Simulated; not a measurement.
**Ta₃N: density, localisation and related maps**

```
CELL_PARAMETERS angstrom
0.00000 5.19703 -0.15591
-3.00050 0.00000 0.00000
0.00000 -0.22350 7.44993
ATOMIC_POSITIONS crystal
Ta 0.00000 0.00000 0.50000
Ta 0.50000 0.50000 0.50000
Ta 0.33333 0.00000 0.17259
Ta 0.83333 0.50000 0.17259
Ta 0.16667 0.50000 0.82741
Ta 0.66667 0.00000 0.82741
N 0.00000 0.00000 0.00000
N 0.50000 0.50000 0.00000
```

Space group C2/m; a structure from a database of computed crystals, not necessarily the ambient phase; changed on purpose from its base cell (strain -0.0600 x Voigt [0, 0, 0, 1, 0, 0], atoms carried along); not relaxed (largest force 0.6 eV/Å).

Level of theory: DFT PBEsol, scalar-relativistic, plane waves, PAW.

In a PAW calculation such maps are meaningful between the atoms, not at the nuclei.

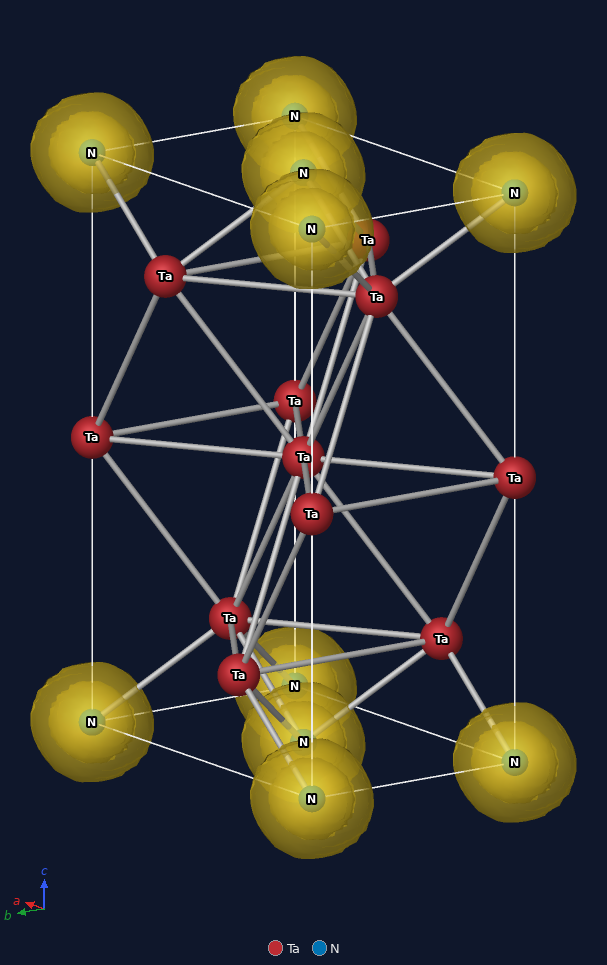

Figure 1. Isosurface of the ELF at 0.75 (yellow), seen at an oblique angle. Core shells and regions of very low density are left out. Sticks mark near contacts.

Q: Where are the electrons localised?

A: The surface consists of two regions wrapped around N (the valence shell of each), counted in one cell of 8 atoms. Any copies at cell faces, edges or corners count once.


Ta–N (2.10 Å): the ELF peaks at about 0.80 in the valence shell of N, 0.6 Å from its nucleus, and drops to about 0.20 between the two atoms (no localised pair shows between them). Ta–Ta (2.95 Å): the ELF is about 0.35 at the midpoint.

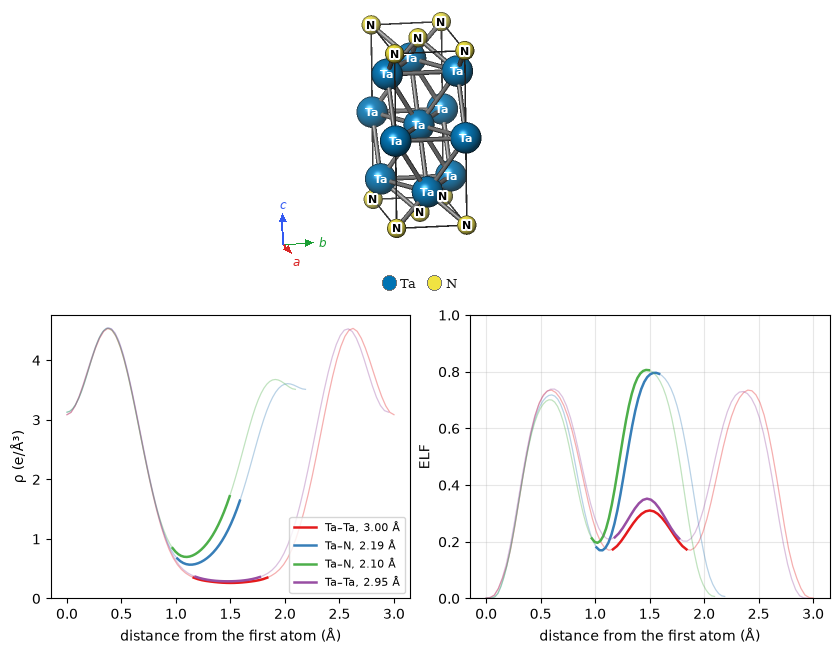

Figure 2. Valence charge density (pseudo) and ELF along straight lines between neighbouring atoms. Thin, pale parts lie inside the atomic spheres. The structure is drawn too.

Q: What can be read from the curves?

A: Ta–Ta (3.00 Å): ρ at the midpoint is about 0.26 e/Å³; the ELF is about 0.30 at the midpoint.
Ta–N (2.19 Å): the density is about 0.58 e/Å³ at the midpoint; the ELF peaks at about 0.80 in the valence shell of N, 0.6 Å from its nucleus, and drops to about 0.15 between the two atoms (no localised pair shows between them).
Ta–N (2.10 Å): the density is about 0.72 e/Å³ at the midpoint; the ELF peaks at about 0.80 in the valence shell of N, 0.6 Å from its nucleus, and drops to about 0.20 between the two atoms (no localised pair shows between them).
Ta–Ta (2.95 Å): ρ is about 0.29 e/Å³ halfway; the ELF is about 0.35 at the midpoint.

Q: Does the calculation make it a metal, or give it a gap?

A: It has no gap at the Fermi level in this calculation; for some compounds with open d or f shells that is a failure of the functional, or of the magnetic order tried, and not a property.

Run time: the PBEsol single point behind this (4 atoms in its input) took 57 s (wall time) on one thread of Arm Neoverse V2, with a peak memory of 0.92 GiB. Command: `dft run input.yaml --threads 1 --pin off --max-ram 2560MiB --backend cpu --events-out ev --progress --plain --runs-dir out`. The host was shared with other jobs. The program was a development build.
